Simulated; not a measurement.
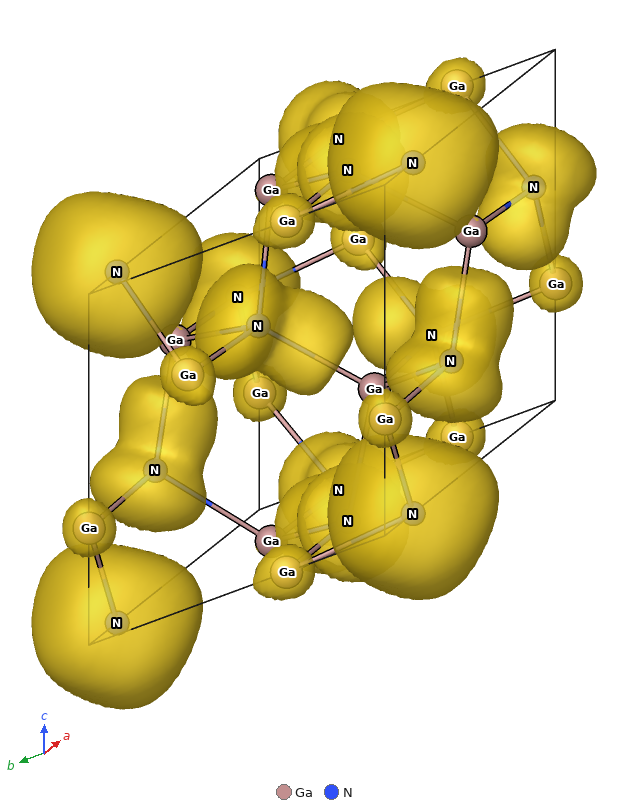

Ga$_{6}$N$_{7}$ (cell with a defect). Isosurface of the spin density (up minus down) at +0.015 e/Å³ (yellow), seen at an oblique angle. Sticks mark near contacts.

Spin-polarised.

All numbers below come from DFT PBE, scalar-relativistic, plane waves, PAW.

In a PAW calculation such maps are meaningful between the atoms, not at the nuclei.

```xyz
13
Lattice="0.0000 0.0000 5.2432 4.8276 -2.7872 0.0000 0.0000 5.5744 0.0000" Properties=species:S:1:pos:R:3 pbc="T T T"
Ga    1.5676    0.9098    2.6371
Ga    4.8213    0.9711    2.6371
Ga    3.2474    3.6970    2.6371
Ga    4.8213   -0.9293    5.2417
Ga    3.2133    1.8600    5.2416
Ga    1.6017    4.6472    5.2418
N     1.6503    0.9575    4.5693
N     4.8213    0.8756    4.5693
N     3.1648    3.7448    4.5693
N     4.8213   -0.8462    2.0356
N     3.1414    1.8184    2.0356
N     1.6737    4.6057    2.0356
N     4.8211    2.7884    0.8613
```

Which atoms carry the moments, and with what signs?

The largest spin moments sit on N: +1.4 μB in one cell of 13 atoms, with smaller moments on other sites: N (up to +0.18 μB): with much of the spin spread outside that site. The cell of the calculation (13 atoms) carries 3.0 μB of net spin moment.

Timing: the PBE relaxation behind this (13 atoms in its input) took 2.1 min of wall time on 4 threads of Intel Xeon at 2.5 GHz (Skylake/Cascade Lake), with a peak memory of 0.67 GiB. The command was `dft run input.yaml --threads 4 --pin off --max-ram 10240MiB --backend cpu --events-out ev --progress --plain --runs-dir out`. The host was shared, and the program was a development build.
